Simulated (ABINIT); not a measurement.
# Run report: PdPt, positron calculation (part 2 of 2)

PdPt (R-3m, 2 atoms in the cell); Kohn-Sham DFT of a periodic cell, PBEsol, JTH PAW PBE v2.0, no spin polarisation (ABINIT 10.8.3); cutoff 435.38 eV, 8×8×8 k-mesh, fermi-dirac of 0.2 eV. The structure derives from a Materials Project entry. Some settings of this run were made unusual or wrong on purpose.

Geometry of the input (Å; fractional positions):
```
1.3834  0.7987  4.5604
-1.3834  0.7987  4.5604
0.0000  -1.5974  4.5604
Pt 0.5000  0.5000  0.5000
Pd 0.0000  0.0000  0.0000
```

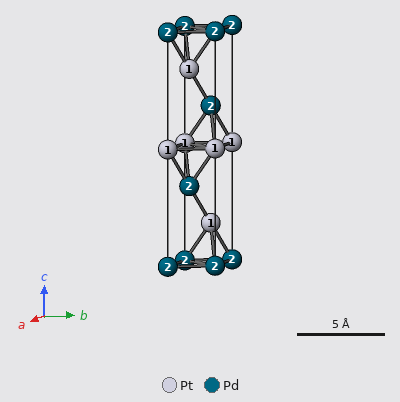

*The input geometry (ball-and-stick view of the cell 3 times as large as that of the calculation, set on its symmetry axes, seen slightly off an axis; atoms are numbered from 1 in the order of the input).*

**What the program printed, continued**
```
--- !ResultsGS
iteration_state: {dtset: 1, }
comment   : Summary of ground state results
lattice_vectors:
- [  2.6142496,   1.5093377,   8.6178444, ]
- [ -2.6142496,   1.5093377,   8.6178444, ]
- [  0.0000000,  -3.0186754,   8.6178444, ]
lattice_lengths: [   9.13125,    9.13125,    9.13125, ]
lattice_angles: [ 33.273,  33.273,  33.273, ] # degrees, (23, 13, 12)
lattice_volume:   2.0402499E+02
convergence: {deltae: -7.191E-12, res2:  5.249E-11, residm:  5.632E-05, diffor: null, }
etotal    :  -1.55871769E+02
entropy   :   0.00000000E+00
fermie    :   3.72325433E-01
cartesian_stress_tensor: # hartree/bohr^3
- [  1.38603083E-04,   0.00000000E+00,   0.00000000E+00, ]
- [  0.00000000E+00,   1.38603080E-04,   0.00000000E+00, ]
- [  0.00000000E+00,   0.00000000E+00,   2.02317876E-04, ]
pressure_GPa:  -4.7027E+00
xred      :
- [  5.0000E-01,   5.0000E-01,   5.0000E-01, Pt]
- [  0.0000E+00,   0.0000E+00,   0.0000E+00, Pd]
cartesian_forces: # hartree/bohr
- [ -0.00000000E+00,  -0.00000000E+00,  -0.00000000E+00, ]
- [ -0.00000000E+00,  -0.00000000E+00,  -0.00000000E+00, ]
force_length_stats: {min:   0.00000000E+00, max:   0.00000000E+00, mean:   0.00000000E+00, }
...

 Integrated electronic density in atomic spheres:
 ------------------------------------------------
 Atom  Sphere_radius  Integrated_density
    1        2.51622          8.57119563
    2        2.51165         16.91052973

================================================================================

 ----iterations are completed or convergence reached----

 Mean square residual over all n,k,spin=   99.613E-09; max=  56.321E-06
 reduced coordinates (array xred) for    2 atoms
       0.500000000000      0.500000000000      0.500000000000
       0.000000000000      0.000000000000      0.000000000000
 rms dE/dt=  0.0000E+00; max dE/dt=  0.0000E+00; dE/dt below (all hartree)
    1       0.000000000000      0.000000000000      0.000000000000
    2       0.000000000000      0.000000000000      0.000000000000

 cartesian coordinates (angstrom) at end:
    1      0.00000000000000     0.00000000000000     6.84055030223183
    2      0.00000000000000     0.00000000000000     0.00000000000000

 cartesian forces (hartree/bohr) at end:
    1     -0.00000000000000    -0.00000000000000    -0.00000000000000
    2     -0.00000000000000    -0.00000000000000    -0.00000000000000
 frms,max,avg= 0.0000000E+00 0.0000000E+00   0.000E+00  0.000E+00  0.000E+00 h/b

 cartesian forces (eV/Angstrom) at end:
    1     -0.00000000000000    -0.00000000000000    -0.00000000000000
    2     -0.00000000000000    -0.00000000000000    -0.00000000000000
 frms,max,avg= 0.0000000E+00 0.0000000E+00   0.000E+00  0.000E+00  0.000E+00 e/A
 length scales=  9.131245450144  9.131245450144  9.131245450144 bohr
              =  4.832046996100  4.832046996100  4.832046996100 angstroms
 Fermi (or HOMO) energy (hartree) =   0.37233   Average Vxc (hartree)=  -0.46163
 Eigenvalues (hartree) for nkpt=  65  k points:
 kpt#   1, nband= 18, wtk=  0.00195, kpt=  0.0000  0.0000  0.0000 (reduced coord)
  -2.72264   -1.46600   -1.45733   -1.45733    0.04190    0.14725    0.24281    0.24281
   0.25089    0.25953    0.25953    0.31987    0.31987    0.37086    0.37086    0.37691
   0.60492    0.94497
      occupation numbers for kpt#   1
   2.00000    2.00000    2.00000    2.00000    2.00000    2.00000    2.00000    2.00000
   2.00000    2.00000    2.00000    1.99841    1.99841    1.09943    1.09943    0.69763
   0.00000    0.00000
 prteigrs : prtvol=0 or 1, do not print more k-points.

--- !EnergyTerms
iteration_state     : {dtset: 1, }
comment             : Components of total free energy in Hartree
kinetic             :  2.14410266331137E+01
hartree             :  2.20632409131994E+01
xc                  : -7.17107284673565E+00
Ewald energy        : -1.24853828489619E+02
psp_core            :  1.06262017273203E+01
local_psp           : -7.04723595100126E+01
PAW spherical_terms : -7.49042937613361E+00
internal            : -1.55857220948868E+02
'-kT*entropy'       : -1.45421434091693E-02
total_energy        : -1.55871763092277E+02
total_energy_eV     : -4.24148675034599E+03
...

--- !EnergyTermsDC
iteration_state     : {dtset: 1, }
comment             : '"Double-counting" decomposition of free energy'
band_energy         : -9.05536430967388E+00
Ewald energy        : -1.24853828489619E+02
psp_core            :  1.06262017273203E+01
xc_dc               : -2.09150996274467E+01
PAW spherical_terms : -1.16591361319879E+01
internal            : -1.55857226831407E+02
'-kT*entropy'       : -1.45421434091693E-02
total_energy_dc     : -1.55871768974816E+02
total_energy_dc_eV  : -4.24148691041805E+03
...

--- !EnergyTermsWithPAWCore
iteration_state     : {dtset: 1, }
comment             : 'Components of total free energy, including PAW core contributions'
Total energy        : -2.34522819470465E+04
Total energy DC     : -2.34522819529290E+04
Total energy (eV)   : -6.38169102410729E+05
Total energy DC (eV): -6.38169102570801E+05
...

 Cartesian components of stress tensor (hartree/bohr^3)
  sigma(1 1)=  1.38603083E-04  sigma(3 2)=  0.00000000E+00
  sigma(2 2)=  1.38603080E-04  sigma(3 1)=  0.00000000E+00
  sigma(3 3)=  2.02317876E-04  sigma(2 1)=  0.00000000E+00

-Cartesian components of stress tensor (GPa)         [Pressure= -4.7027E+00 GPa]
- sigma(1 1)=  4.07784349E+00  sigma(3 2)=  0.00000000E+00
- sigma(2 2)=  4.07784340E+00  sigma(3 1)=  0.00000000E+00
- sigma(3 3)=  5.95239743E+00  sigma(2 1)=  0.00000000E+00

================================================================================
== DATASET  2 ==================================================================

--- !DatasetInfo
iteration_state: {dtset: 2, }
dimensions: {natom: 2, nkpt: 1, mband: 8, nsppol: 1, nspinor: 1, nspden: 1, mpw: 323, }
cutoff_energies: {ecut:  16.0, pawecutdg:  32.0, }
electrons: {nelect:   1.00000000E+00, charge:   0.00000000E+00, occopt:   1.00000000E+00, tsmear:   1.00000000E-02, }
meta: {optdriver: 0, ionmov: 0, optcell: 0, iscf: 17, paral_kgb: 0, }
...

 mkfilename : getden/=0, take file _DEN from output of DATASET   1.

 Real(R)+Recip(G) space primitive vectors, cartesian coordinates (Bohr,Bohr^-1):
 R(1)=  2.6142496  1.5093377  8.6178444  G(1)=  0.1912595  0.1104237  0.0386794
 R(2)= -2.6142496  1.5093377  8.6178444  G(2)= -0.1912595  0.1104237  0.0386794
 R(3)=  0.0000000 -3.0186754  8.6178444  G(3)=  0.0000000 -0.2208474  0.0386794
 Unit cell volume ucvol=  2.0402499E+02 bohr^3
 Angles (23,13,12)=  3.32728025E+01  3.32728025E+01  3.32728025E+01 degrees

 Coarse grid specifications (used for wave-functions):

 getcut: wavevector=  0.0000  0.0000  0.0000  ngfft=  36  36  36
         ecut(hartree)=     16.000   => boxcut(ratio)=   2.18955

 Fine grid specifications (used for densities):

 getcut: wavevector=  0.0000  0.0000  0.0000  ngfft=  48  48  48
         ecut(hartree)=     32.000   => boxcut(ratio)=   2.06433

--- Pseudopotential description ------------------------------------------------
- pspini: atom type   1  psp file is ./Pt.GGA_PBE-JTH.xml
 Pseudopotential format is: paw10
 basis_size (lnmax)=  6 (lmn_size= 18), orbitals=   0   0   1   1   2   2
 Spheres core radius: rc_sph= 2.51621648
 Shapefunction is SIN type: shapef(r)=[sin(pi*r/rshp)/(pi*r/rshp)]**2
 Radius for shape functions =  2.25451594
 Compensation charge density is not taken into account in XC energy/potential

- pspini: atom type   2  psp file is ./Pd.GGA_PBE-JTH.xml
 Pseudopotential format is: paw10
 basis_size (lnmax)=  6 (lmn_size= 18), orbitals=   0   0   1   1   2   2
 Spheres core radius: rc_sph= 2.51164926
 Shapefunction is SIN type: shapef(r)=[sin(pi*r/rshp)/(pi*r/rshp)]**2
 Radius for shape functions =  2.51164926
 Compensation charge density is not taken into account in XC energy/potential

--------------------------------------------------------------------------------

================================================================================

--- !BeginCycle
iteration_state: {dtset: 2, }
solver: {iscf: 17, nstep: 75, nline: 10, wfoptalg: 10, }
tolerances: {toldfe: 1.00E-07, }
...

     iter   Etot(hartree)      deltaE(h)  residm     nres2
 ETOT  1  -156.08704588582    -1.561E+02 5.368E+01 1.425E+00
 ETOT  2  -156.31664325752    -2.296E-01 1.344E+01 9.117E-01
 ETOT  3  -156.32080006173    -4.157E-03 1.527E-01 4.233E-01
 ETOT  4  -156.32127310098    -4.730E-04 7.468E-02 7.935E-02
 ETOT  5  -156.32133788865    -6.479E-05 2.654E-02 2.388E-02
 ETOT  6  -156.32135092996    -1.304E-05 3.696E-02 3.524E-04
 ETOT  7  -156.32135085288     7.708E-08 1.665E-02 2.609E-06
 ETOT  8  -156.32135119656    -3.437E-07 4.504E-02 3.727E-07
 ETOT  9  -156.32135133145    -1.349E-07 4.018E-01 4.680E-08
 ETOT 10  -156.32135134684    -1.539E-08 4.014E-02 4.073E-09
 ETOT 11  -156.32135134795    -1.109E-09 2.522E-02 8.169E-10

 At SCF step   11, etot is converged :
  for the second time, diff in etot=  1.109E-09 < toldfe=  1.000E-07

--- !ResultsGS
iteration_state: {dtset: 2, }
comment   : Summary of ground state results
lattice_vectors:
- [  2.6142496,   1.5093377,   8.6178444, ]
- [ -2.6142496,   1.5093377,   8.6178444, ]
- [  0.0000000,  -3.0186754,   8.6178444, ]
lattice_lengths: [   9.13125,    9.13125,    9.13125, ]
lattice_angles: [ 33.273,  33.273,  33.273, ] # degrees, (23, 13, 12)
lattice_volume:   2.0402499E+02
convergence: {deltae: -1.109E-09, res2:  8.169E-10, residm:  2.522E-02, diffor:  0.000E+00, }
etotal    :  -1.56321351E+02
entropy   :   0.00000000E+00
fermie    :  -4.49781342E-01
cartesian_stress_tensor: null
pressure_GPa: null
xred      :
- [  5.0000E-01,   5.0000E-01,   5.0000E-01, Pt]
- [  0.0000E+00,   0.0000E+00,   0.0000E+00, Pd]
cartesian_forces: null
force_length_stats: {min: null, max: null, mean: null, }
...

 Integrated electronic density in atomic spheres:
 ------------------------------------------------
 Atom  Sphere_radius  Integrated_density
    1        2.51622          0.07689910
    2        2.51165          0.39495323

--------------------------------------------------------------------------------
 Results for electron-positron annihilation:

 # Zero-positron density limit of Arponen and Pajanne fitted by Sterne & Kaiser
   + GGA corrections
   Ref.: P.A. Sterne and J.H. Kaiser, Phys. Rev. B 43, 13892 (1991)
         B. Barbiellini, M.J. Puska, T. Torsti and R.M. Nieminen, Phys. Rev. B 51, 7341 (1995)
 # Enhancement factor of Sterne & Kaiser
   Ref.: P.A. Sterne and J.H. Kaiser, Phys. Rev. B 43, 13892 (1991)

 Positron lifetime                         (ps)   =  1.08256794E+02
 Positron lifetime with IPM for core elec. (ps)   =  1.09499814E+02
 Annihilation rate                         (ns-1) =  9.23729550E+00
 Annihilation rate with IPM for core elec. (ns-1) =  9.13243562E+00

 Annihilation rate core/valence decomposition:
   Core    contribution to ann.rate          (ns-1) =  6.77670934E-01
   Valence contribution to ann.rate          (ns-1) =  8.55962457E+00
   Core    contribution to ann.rate with IPM (ns-1) =  5.34677117E-01
   Valence contribution to ann.rate with IPM (ns-1) =  8.59775851E+00

 Annihilation rate PAW decomposition:
   Plane-wave contribution to ann.rate          (ns-1) =  1.05332111E+01
   Plane-wave valence contribution to ann.rate  (ns-1) =  9.73913537E+00
   On-site core contribution to ann.rate        (ns-1) = -1.16404747E-01
   On-site valence contribution to ann.rate     (ns-1) = -1.17951081E+00
   Plane-wave contribution to ann.rate with IPM (ns-1) =  1.02708635E+01
   Plane-wave core contrb. to ann.rate with IPM (ns-1) =  4.16657887E-01

      (*) IPM=Independent particle Model

================================================================================

 ----iterations are completed or convergence reached----

 Mean square residual over all n,k,spin=   41.022E-04; max=  25.219E-03
 reduced coordinates (array xred) for    2 atoms
       0.500000000000      0.500000000000      0.500000000000
       0.000000000000      0.000000000000      0.000000000000
 rms dE/dt=  0.0000E+00; max dE/dt=  0.0000E+00; dE/dt below (all hartree)
    1       0.000000000000      0.000000000000      0.000000000000
    2       0.000000000000      0.000000000000      0.000000000000

 cartesian coordinates (angstrom) at end:
    1      0.00000000000000     0.00000000000000     6.84055030223183
    2      0.00000000000000     0.00000000000000     0.00000000000000
 length scales=  9.131245450144  9.131245450144  9.131245450144 bohr
              =  4.832046996100  4.832046996100  4.832046996100 angstroms
 Fermi (or HOMO) energy (hartree) =  -0.44978   Average Vxc (hartree)=  -0.34837
 Eigenvalues (hartree) for nkpt=   1  k points:
 kpt#   1, nband=  8, wtk=  1.00000, kpt=  0.0000  0.0000  0.0000 (reduced coord)
  -0.44978   -0.13097   -0.06320    0.33722    0.33937    0.34865    0.40245    0.45428

--- !EnergyTerms
iteration_state     : {dtset: 2, }
comment             : Components of total free energy in Hartree
kinetic             :  1.79176672197792E-01
local_psp           : -9.08234946942198E-02
PAW spherical_terms : -4.27121357383215E-02
positronic          :  4.56410417652588E-02
electronic          : -1.55871768974816E+02
electron_positron_interaction: -4.95233918095715E-01
total_energy        : -1.56321361851147E+02
total_energy_eV     : -4.25372095582932E+03
...

--- !EnergyTermsDC
iteration_state     : {dtset: 2, }
comment             : '"Double-counting" decomposition of free energy'
band_energy         : -4.49781342344372E-01
PAW spherical_terms :  0.00000000000000E+00
electron_positron_dc:  4.95432887305187E-01
positronic          :  4.56515449607988E-02
electronic          : -1.55871768974816E+02
electron_positron_interaction: -4.95233918095715E-01
total_energy_dc     : -1.56321351347951E+02
total_energy_dc_eV  : -4.25372067002281E+03
...

== END DATASET(S) ==============================================================
================================================================================

 -outvars: echo values of variables after computation  --------
            acell      9.1312454501E+00  9.1312454501E+00  9.1312454501E+00 Bohr
           etotal1    -1.5587176897E+02
           etotal2    -1.5632135135E+02
            fcart1    -0.0000000000E+00 -0.0000000000E+00 -0.0000000000E+00
                      -0.0000000000E+00 -0.0000000000E+00 -0.0000000000E+00
            fcart2     9.9999999999E+99  9.9999999999E+99  9.9999999999E+99
                       9.9999999999E+99  9.9999999999E+99  9.9999999999E+99
            rprim      2.8629715290E-01  1.6529373830E-01  9.4377535480E-01
                      -2.8629715290E-01  1.6529373830E-01  9.4377535480E-01
                       0.0000000000E+00 -3.3058747660E-01  9.4377535480E-01
           strten1     1.3860308299E-04  1.3860307986E-04  2.0231787629E-04
                       0.0000000000E+00  0.0000000000E+00  0.0000000000E+00
           strten2     9.9999999999E+99  9.9999999999E+99  9.9999999999E+99
                       9.9999999999E+99  9.9999999999E+99  9.9999999999E+99
           xangst      0.0000000000E+00  0.0000000000E+00  6.8405503022E+00
                       0.0000000000E+00  0.0000000000E+00  0.0000000000E+00
             xred      5.0000000000E-01  5.0000000000E-01  5.0000000000E-01
                       0.0000000000E+00  0.0000000000E+00  0.0000000000E+00
 Calculation completed.
```

Timing: a run of the ABINIT calculation behind this (2 atoms in its input) took 98 s on one thread of Arm Neoverse V2. The command was `abinit run.abi > log 2>&1`. The host was shared with other jobs, which can slow a run.
